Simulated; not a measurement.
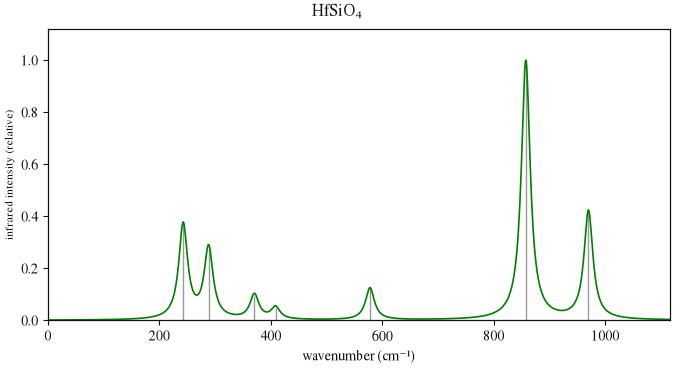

The plot gives the computed infrared spectrum of the zone-centre phonons for HfSiO₄, space group I4_1/amd (No. 141). Lines are broadened by Lorentzians of 19 cm⁻¹ full width; the spectrum is scaled to its strongest line. These are zero-field (TO) frequencies; inactive modes don't show.

Structure:
```yaml
crystal:
  lattice:
    - [-3.29110, 3.29110, 2.98305]
    - [3.29110, -3.29110, 2.98305]
    - [3.29110, 3.29110, -2.98305]
  atoms:
    - { symbol: Hf, position: [0.00000, 0.00000, 0.00000] }
    - { symbol: Hf, position: [0.75000, 0.25000, 0.50000] }
    - { symbol: Si, position: [0.25000, 0.75000, 0.50000] }
    - { symbol: Si, position: [0.50000, 0.50000, 0.00000] }
    - { symbol: O, position: [0.13333, 0.31813, 0.81521] }
    - { symbol: O, position: [0.06813, 0.75292, 0.68479] }
    - { symbol: O, position: [0.06813, 0.38333, 0.31521] }
    - { symbol: O, position: [0.50292, 0.31813, 0.18479] }
    - { symbol: O, position: [0.68187, 0.49708, 0.81521] }
    - { symbol: O, position: [0.61667, 0.93187, 0.68479] }
    - { symbol: O, position: [0.24708, 0.93187, 0.31521] }
    - { symbol: O, position: [0.68187, 0.86667, 0.18479] }
```

Calculation: perturbation theory at the zone centre of a relaxed insulator, optical modes (intensities summed over a level), dielectric tensors and Born charges, a negative frequency is imaginary, spin-unpolarised plane waves. Level: PBEsol.

periodic directions 3; potentials PAW; wave cutoff 420 eV; k mesh 4×4×4.

### Which are the strongest infrared lines?

The strongest infrared line is at 857.8 cm⁻¹, followed by 970.2 (42 % of it), 243.3 (37 % of it) and 288.9 (27 % of it).

Caveats: empty bands loosely converged; reference bands not vouched for.

The PBEsol phonon run behind this needed 58 s on one NVIDIA H100 GPU, with 2 threads of AMD EPYC 7R13 (Zen 3). The host was shared, so the time is rough. The program was a development build.
